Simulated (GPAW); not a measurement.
# Zn2SeS (P-4m2) in GPAW: further runs

Aim: see how the results for Zn2SeS move with the level of theory and the settings. Levels: PBEsol+D3(BJ), PBEsol+D3(BJ)+ATM, PBEsol+D4. Tasks: relaxation of cell and atoms.

Program: GPAW 26.7.0. These are calculated values, not measurements. Logs are shortened: lines on timing, memory, paths and dates and some standing lists are left out, and cuts for length are marked. The log counts tension as positive stress, the text compression.

## 1. The structure

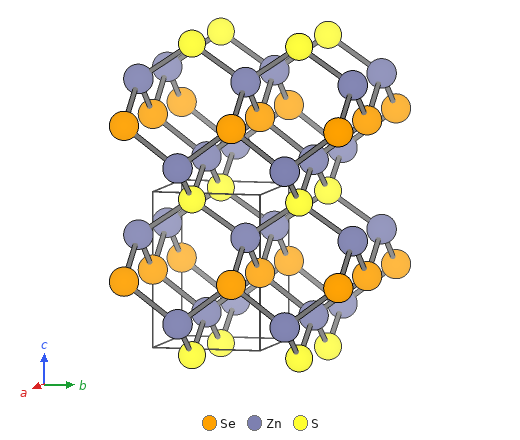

The structure, seen slightly off an axis (selenium orange, zinc blue, sulfur yellow).

The cell comes from a database or a generator and needn't be the stable form of this composition.

## 2. Relaxation of cell and atoms, PBEsol+D3(BJ)

Input file run.py:

```python
from ase import Atoms
from ase.calculators.mixing import SumCalculator
from ase.filters import FrechetCellFilter
from ase.io import write
from ase.optimize import BFGS
from dftd3.ase import DFTD3
from gpaw import GPAW, PW, setup_paths

setup_paths.insert(0, '.')

atoms = Atoms(['Se', 'Zn', 'Zn', 'S'],
              cell=[[3.90928706, 0.0, 0.0],
                    [0.0, 3.90928706, 0.0],
                    [0.0, 0.0, 5.52211514]],
              scaled_positions=[[0.0, 0.0, 0.5],
                                [0.0, 0.5, 0.23693637],
                                [0.5, 0.0, 0.76306363],
                                [0.5, 0.5, 0.0]],
              pbc=True)

calc = GPAW(mode=PW(600),
            xc='PBEsol',
            kpts={'size': (5, 5, 4), 'gamma': True},
            occupations={'name': 'fermi-dirac', 'width': 0.05},
            nbands=31,
            convergence={'density': 1e-05, 'forces': 0.0001},
            maxiter=150,
            txt='gpaw.txt')
atoms.calc = SumCalculator([calc, DFTD3(method='pbesol', damping='d3bj')])
opt = BFGS(FrechetCellFilter(atoms), trajectory='relax.traj', logfile='-')
done = opt.run(fmax=0.02, steps=60)
calc.write('gs.gpw')
write('result.traj', atoms)
print('Converged:', done)
print('Cell:', atoms.cell.cellpar().round(4))
print('Volume:', round(atoms.get_volume(), 4))
print(atoms.get_scaled_positions().round(5))
```

Potentials or basis: PAW data sets generated in the run's folder for this functional, pw.

On the command line:

```
> gpaw-setup -f PBEsol S Se Zn
> OMP_NUM_THREADS=1 python run.py
```

gpaw.txt:

```text
__  _  _
 | _ |_)|_||  |
 |__||  | ||/\| - 26.7.0

Input parameters:
  mode=PW(ecut=600.0),
  convergence={'density': 1e-05, 'forces': 0.0001},
  kpts=MonkhorstPack(size=(5, 5, 4), gamma=True),
  maxiter=150,
  nbands=31,
  occupations=Occupations(name='fermi-dirac', width=0.05),
  xc=XC(name='PBEsol')

Diagonalizing LCAO Hamiltonian
Converting LCAO to pw mode
   .---------.
  /|         |
 * |         |
 | |         |
 | |  Zn     |
 | |         |
 Sen         |
 | .---------.
 |/    S    /
 *---------*

Atoms  # Å, Bohr magnetons
|   | symbol |        x |        y |        z |    initial magnetic moments |
|---|--------|----------|----------|----------|-----------------------------|
| 0 |     Se | 0.000000 | 0.000000 | 2.761058 | ( 0.0000,  0.0000,  0.0000) |
| 1 |     Zn | 0.000000 | 1.954644 | 1.308390 | ( 0.0000,  0.0000,  0.0000) |
| 2 |     Zn | 1.954644 | 0.000000 | 4.213725 | ( 0.0000,  0.0000,  0.0000) |
| 3 |      S | 1.954644 | 1.954644 | 0.000000 | ( 0.0000,  0.0000,  0.0000) |

Unit cell  # Å
| periodic |        x |        y |        z |  lengths |    angles |
|----------|----------|----------|----------|----------|-----------|
|      yes | 3.909287 | 0.000000 | 0.000000 | 3.909287 | 90.000000 |
|      yes | 0.000000 | 3.909287 | 0.000000 | 3.909287 | 90.000000 |
|      yes | 0.000000 | 0.000000 | 5.522115 | 5.522115 | 90.000000 |

Number of symmetries: 8
Symmetry operations  # r_c * U_cc + t_c -> r_c
|   | kind |            matrix            |
|---|------|------------------------------|
| 0 |  E   |  1, 0, 0,  0, 1, 0,  0, 0, 1 |
| 1 |  σ   |  1, 0, 0,  0,-1, 0,  0, 0, 1 |
| 2 |  C2  |  0, 1, 0,  1, 0, 0,  0, 0,-1 |
| 3 |  S4  |  0, 1, 0, -1, 0, 0,  0, 0,-1 |
| 4 |  S4  |  0,-1, 0,  1, 0, 0,  0, 0,-1 |
| 5 |  C2  |  0,-1, 0, -1, 0, 0,  0, 0,-1 |
| 6 |  σ   | -1, 0, 0,  0, 1, 0,  0, 0, 1 |
| 7 |  C2  | -1, 0, 0,  0,-1, 0,  0, 0, 1 |

BZ-sampling:
  Number of BZ points: 100
  Number of IBZ points: 18
[... 211 lines left out ...]
Gap: 1.488 eV
Transition (v -> c):
  (s=0, k=0, n=17, [0.00, 0.00, 0.00]) -> (s=0, k=0, n=18, [0.00, 0.00, 0.00])
No difference between direct/indirect transitions

Stress tensor  # eV/Ang^3
|        x |        y |        z |
|----------|----------|----------|
| 0.007256 | 0.000000 | 0.000000 |
| 0.000000 | 0.007256 | 0.000000 |
| 0.000000 | 0.000000 | 0.007744 |

Forces  # eV/Ang
|        x |       y |        z |
|----------|---------|----------|
| -0.00000 | 0.00000 |  0.00000 |  # Se   0
|  0.00000 | 0.00000 | -0.00070 |  # Zn   1
|  0.00000 | 0.00000 |  0.00070 |  # Zn   2
|  0.00000 | 0.00000 |  0.00000 |  # S    3

Interpolating wave functions to new cell

            Zn

       SeZn

              S

Atoms  # Å, Bohr magnetons
|   | symbol |         x |        y |        z |    initial magnetic moments |
|---|--------|-----------|----------|----------|-----------------------------|
| 0 |     Se |  0.000000 | 0.000000 | 2.756796 | ( 0.0000,  0.0000,  0.0000) |
| 1 |     Zn | -0.000000 | 1.951699 | 1.306365 | ( 0.0000,  0.0000,  0.0000) |
| 2 |     Zn |  1.951699 | 0.000000 | 4.207227 | ( 0.0000,  0.0000,  0.0000) |
| 3 |      S |  1.951699 | 1.951699 | 0.000000 | ( 0.0000,  0.0000,  0.0000) |

Unit cell  # Å
| periodic |        x |        y |        z |  lengths |    angles |
|----------|----------|----------|----------|----------|-----------|
|      yes | 3.903399 | 0.000000 | 0.000000 | 3.903399 | 90.000000 |
|      yes | 0.000000 | 3.903399 | 0.000000 | 3.903399 | 90.000000 |
|      yes | 0.000000 | 0.000000 | 5.513592 | 5.513592 | 90.000000 |

Number of symmetries: 8
Symmetry operations  # r_c * U_cc + t_c -> r_c
|   | kind |            matrix            |
|---|------|------------------------------|
| 0 |  E   |  1, 0, 0,  0, 1, 0,  0, 0, 1 |
| 1 |  σ   |  1, 0, 0,  0,-1, 0,  0, 0, 1 |
| 2 |  C2  |  0, 1, 0,  1, 0, 0,  0, 0,-1 |
| 3 |  S4  |  0, 1, 0, -1, 0, 0,  0, 0,-1 |
| 4 |  S4  |  0,-1, 0,  1, 0, 0,  0, 0,-1 |
| 5 |  C2  |  0,-1, 0, -1, 0, 0,  0, 0,-1 |
| 6 |  σ   | -1, 0, 0,  0, 1, 0,  0, 0, 1 |
| 7 |  C2  | -1, 0, 0,  0,-1, 0,  0, 0, 1 |

BZ-sampling:
  Number of BZ points: 100
  Number of IBZ points: 18
[... 209 lines left out ...]
Gap: 1.506 eV
Transition (v -> c):
  (s=0, k=0, n=17, [0.00, 0.00, 0.00]) -> (s=0, k=0, n=18, [0.00, 0.00, 0.00])
No difference between direct/indirect transitions

Stress tensor  # eV/Ang^3
|        x |        y |        z |
|----------|----------|----------|
| 0.005341 | 0.000000 | 0.000000 |
| 0.000000 | 0.005341 | 0.000000 |
| 0.000000 | 0.000000 | 0.005829 |

Forces  # eV/Ang
|       x |       y |        z |
|---------|---------|----------|
| 0.00000 | 0.00000 |  0.00000 |  # Se   0
| 0.00000 | 0.00000 | -0.00302 |  # Zn   1
| 0.00000 | 0.00000 |  0.00302 |  # Zn   2
| 0.00000 | 0.00000 |  0.00000 |  # S    3

Interpolating wave functions to new cell

            Zn

       SeZn

              S

Atoms  # Å, Bohr magnetons
|   | symbol |         x |         y |         z |    initial magnetic moments |
|---|--------|-----------|-----------|-----------|-----------------------------|
| 0 |     Se |  0.000000 | -0.000000 |  2.715667 | ( 0.0000,  0.0000,  0.0000) |
| 1 |     Zn | -0.000000 |  1.923346 |  1.286466 | ( 0.0000,  0.0000,  0.0000) |
| 2 |     Zn |  1.923346 | -0.000000 |  4.144869 | ( 0.0000,  0.0000,  0.0000) |
| 3 |      S |  1.923346 |  1.923346 | -0.000000 | ( 0.0000,  0.0000,  0.0000) |

Unit cell  # Å
| periodic |        x |         y |         z |  lengths |    angles |
|----------|----------|-----------|-----------|----------|-----------|
|      yes | 3.846693 |  0.000000 |  0.000000 | 3.846693 | 90.000000 |
|      yes | 0.000000 |  3.846693 | -0.000000 | 3.846693 | 90.000000 |
|      yes | 0.000000 | -0.000000 |  5.431335 | 5.431335 | 90.000000 |

Number of symmetries: 8
Symmetry operations  # r_c * U_cc + t_c -> r_c
|   | kind |            matrix            |
|---|------|------------------------------|
| 0 |  E   |  1, 0, 0,  0, 1, 0,  0, 0, 1 |
| 1 |  σ   |  1, 0, 0,  0,-1, 0,  0, 0, 1 |
| 2 |  C2  |  0, 1, 0,  1, 0, 0,  0, 0,-1 |
| 3 |  S4  |  0, 1, 0, -1, 0, 0,  0, 0,-1 |
| 4 |  S4  |  0,-1, 0,  1, 0, 0,  0, 0,-1 |
| 5 |  C2  |  0,-1, 0, -1, 0, 0,  0, 0,-1 |
| 6 |  σ   | -1, 0, 0,  0, 1, 0,  0, 0, 1 |
| 7 |  C2  | -1, 0, 0,  0,-1, 0,  0, 0, 1 |

BZ-sampling:
  Number of BZ points: 100
  Number of IBZ points: 18
[... 194 lines left out ...]
|         12 |        -0.599 |     2.000 |
|         13 |         1.838 |     2.000 |
|         14 |         1.838 |     2.000 |
|         15 |         4.303 |     2.000 |
[... 8 lines left out ...]
|         24 |        15.193 |     0.000 |
|         25 |        15.439 |     0.000 |
|        ... |               |           |
|         30 |        18.128 |     0.000 |

Gap: 1.680 eV
Transition (v -> c):
  (s=0, k=0, n=17, [0.00, 0.00, 0.00]) -> (s=0, k=0, n=18, [0.00, 0.00, 0.00])
No difference between direct/indirect transitions

Stress tensor  # eV/Ang^3
|         x |         y |         z |
|-----------|-----------|-----------|
| -0.015444 |  0.000000 | -0.000000 |
|  0.000000 | -0.015444 | -0.000000 |
| -0.000000 | -0.000000 | -0.014937 |

Forces  # eV/Ang
|       x |        y |        z |
|---------|----------|----------|
| 0.00000 |  0.00000 |  0.00000 |  # Se   0
| 0.00000 |  0.00000 | -0.02403 |  # Zn   1
| 0.00000 | -0.00000 |  0.02403 |  # Zn   2
| 0.00000 | -0.00000 | -0.00000 |  # S    3

Interpolating wave functions to new cell

            Zn

       SeZn

              S

Atoms  # Å, Bohr magnetons
|   | symbol |         x |         y |         z |    initial magnetic moments |
|---|--------|-----------|-----------|-----------|-----------------------------|
| 0 |     Se |  0.000000 | -0.000000 |  2.718024 | ( 0.0000,  0.0000,  0.0000) |
| 1 |     Zn | -0.000000 |  1.925041 |  1.287295 | ( 0.0000,  0.0000,  0.0000) |
| 2 |     Zn |  1.925041 | -0.000000 |  4.148752 | ( 0.0000,  0.0000,  0.0000) |
| 3 |      S |  1.925041 |  1.925041 | -0.000000 | ( 0.0000,  0.0000,  0.0000) |

Unit cell  # Å
| periodic |        x |         y |         z |  lengths |    angles |
|----------|----------|-----------|-----------|----------|-----------|
|      yes | 3.850082 |  0.000000 |  0.000000 | 3.850082 | 90.000000 |
|      yes | 0.000000 |  3.850082 | -0.000000 | 3.850082 | 90.000000 |
|      yes | 0.000000 | -0.000000 |  5.436047 | 5.436047 | 90.000000 |

Number of symmetries: 8
Symmetry operations  # r_c * U_cc + t_c -> r_c
|   | kind |            matrix            |
|---|------|------------------------------|
| 0 |  E   |  1, 0, 0,  0, 1, 0,  0, 0, 1 |
| 1 |  σ   |  1, 0, 0,  0,-1, 0,  0, 0, 1 |
| 2 |  C2  |  0, 1, 0,  1, 0, 0,  0, 0,-1 |
| 3 |  S4  |  0, 1, 0, -1, 0, 0,  0, 0,-1 |
| 4 |  S4  |  0,-1, 0,  1, 0, 0,  0, 0,-1 |
| 5 |  C2  |  0,-1, 0, -1, 0, 0,  0, 0,-1 |
| 6 |  σ   | -1, 0, 0,  0, 1, 0,  0, 0, 1 |
| 7 |  C2  | -1, 0, 0,  0,-1, 0,  0, 0, 1 |

BZ-sampling:
  Number of BZ points: 100
  Number of IBZ points: 18
[... 191 lines left out ...]
|         12 |        -0.618 |     2.000 |
|         13 |         1.817 |     2.000 |
|         14 |         1.817 |     2.000 |
|         15 |         4.273 |     2.000 |
[... 8 lines left out ...]
|         24 |        15.150 |     0.000 |
|         25 |        15.388 |     0.000 |
|        ... |               |           |
|         30 |        18.090 |     0.000 |

Gap: 1.669 eV
Transition (v -> c):
  (s=0, k=0, n=17, [0.00, 0.00, 0.00]) -> (s=0, k=0, n=18, [0.00, 0.00, 0.00])
No difference between direct/indirect transitions

Stress tensor  # eV/Ang^3
|         x |         y |         z |
|-----------|-----------|-----------|
| -0.014090 |  0.000000 | -0.000000 |
|  0.000000 | -0.014090 | -0.000000 |
| -0.000000 | -0.000000 | -0.013586 |

Forces  # eV/Ang
|        x |        y |        z |
|----------|----------|----------|
|  0.00000 |  0.00000 |  0.00000 |  # Se   0
|  0.00000 |  0.00000 | -0.01930 |  # Zn   1
| -0.00000 | -0.00000 |  0.01930 |  # Zn   2
|  0.00000 |  0.00000 | -0.00000 |  # S    3

# Writing to gs.gpw (mode='')
```

Run time: 90 s. Hardware: 1 thread of Intel Xeon Platinum 8488C (Sapphire Rapids), shared host; peak memory 0.27 GiB.

What came out:

```
Free energy                  : -15.5880 eV
Relaxed volume               : 20.14 Å³/atom
Relaxed cell                 : a = 3.850 Å, b = 3.850 Å, c = 5.436 Å, α = 90.00°, β = 90.00°, γ = 90.00°
Space group after relaxing   : P-4m2 (No. 115)
Energy gained by relaxing    : 9.9 meV/atom
Ionic steps                  : 4
Pressure after relaxing      : 0.0 GPa
Largest force after relaxing : 0.019 eV/Å
Band gap on the k mesh       : 1.67 eV, direct
Dispersion energy per atom   : -0.286 eV
```

Forces in eV/Å, atoms in the order of the input:
```
Se   0.000  0.000  0.000
Zn   0.000  0.000 -0.019
Zn   0.000  0.000  0.019
S    0.000  0.000  0.000
```

Stress tensor (GPa, compression positive):
```
 0.02  0.00  0.00
 0.00  0.02  0.00
 0.00  0.00 -0.06
```

Step by step:
```csv
step,energy change (eV),largest force (eV/Å),pressure (GPa),volume (Å³)
1,0.0000,0.0004,-3.23,84.39
2,-0.0073,0.0027,-2.94,84.01
3,-0.0392,0.0238,0.20,80.37
4,-0.0394,0.0190,-0.01,80.58
```

Final structure:
```
Se Zn S
1.0
     3.85008    0.00000    0.00000
     0.00000    3.85008    0.00000
     0.00000    0.00000    5.43605
Se Zn S
1 2 1
Direct
  0.00000 0.00000 0.50000
  0.00000 0.50000 0.23681
  0.50000 0.00000 0.76319
  0.50000 0.50000 0.00000
```

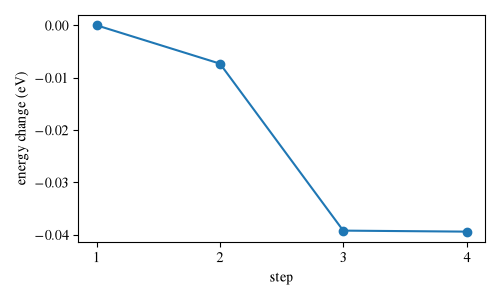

Energy along the run.

Caveat: later steps reuse the first step's grids. Zero-point motion and thermal expansion aren't in these numbers.

## 3. Relaxation of cell and atoms, PBEsol+D3(BJ)+ATM

Changes to run.py since step 2:

```diff
@@ -28,3 +28,3 @@
             txt='gpaw.txt')
-atoms.calc = SumCalculator([calc, DFTD3(method='pbesol', damping='d3bj')])
+atoms.calc = SumCalculator([calc, DFTD3(damping='d3bj', params_tweaks=dict(method='pbesol', atm=True))])
 opt = BFGS(FrechetCellFilter(atoms), trajectory='relax.traj', logfile='-')
```

Potentials or basis: PAW data sets generated in the run's folder for this functional, pw.

On the command line:

```
> gpaw-setup -f PBEsol S Se Zn
> OMP_NUM_THREADS=1 python run.py
```

Wall time 97 s (1 thread of Intel Xeon Platinum 8488C (Sapphire Rapids), shared host); peak memory 0.27 GiB.

The run converged. Its results:

```
Free energy                  : -15.5011 eV
Relaxed volume               : 20.23 Å³/atom
Relaxed cell                 : a = 3.856 Å, b = 3.856 Å, c = 5.444 Å, α = 90.00°, β = 90.00°, γ = 90.00°
Space group after relaxing   : P-4m2 (No. 115)
Energy gained by relaxing    : 8.0 meV/atom
Ionic steps                  : 4
Pressure after relaxing      : 0.0 GPa
Largest force after relaxing : 0.017 eV/Å
Band gap on the k mesh       : 1.65 eV, direct
Dispersion energy per atom   : -0.263 eV
```

Forces in eV/Å, atoms in the order of the input:
```
Se   0.000  0.000  0.000
Zn   0.000  0.000 -0.017
Zn   0.000  0.000  0.017
S    0.000  0.000  0.000
```

Stress tensor (GPa, compression positive):
```
 0.02  0.00  0.00
 0.00  0.02  0.00
 0.00  0.00 -0.06
```

Step by step:
```tsv
step	energy change (eV)	largest force (eV/Å)	pressure (GPa)	volume (Å³)
1	0.0000	0.0006	-2.93	84.39
2	-0.0060	0.0026	-2.66	84.04
3	-0.0320	0.0210	0.16	80.77
4	-0.0321	0.0170	-0.01	80.94
```

Final structure:
```yaml
crystal:
  lattice:
    - [3.85581, 0.00000, 0.00000]
    - [0.00000, 3.85581, 0.00000]
    - [0.00000, 0.00000, 5.44412]
  atoms:
    - { symbol: Se, position: [0.00000, 0.00000, 0.50000] }
    - { symbol: Zn, position: [0.00000, 0.50000, 0.23682] }
    - { symbol: Zn, position: [0.50000, 0.00000, 0.76318] }
    - { symbol: S, position: [0.50000, 0.50000, 0.00000] }
```

Levels at points of the mesh, in eV from the valence-band top:
| k point | band 15 | band 16 | band 17 | band 18 | band 19 | band 20 | band 21 | band 22 |
| --- | --- | --- | --- | --- | --- | --- | --- | --- |
| (0.00, 0.00, 0.00) | -2.50 | -0.06 | 0.00 | 0.00 | 1.65 | 2.92 | 3.56 | 5.94 |
| (0.00, 0.00, 0.50) | -1.76 | -1.76 | -1.06 | -1.06 | 3.85 | 3.86 | 4.31 | 4.49 |

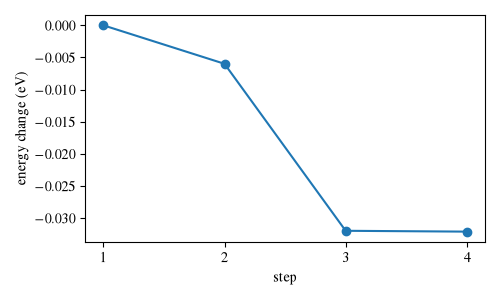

Energy along the run.

Caveat: later steps reuse the first step's grids. Zero-point motion and thermal expansion aren't in these numbers.

(Continued in part 2 of 2.)
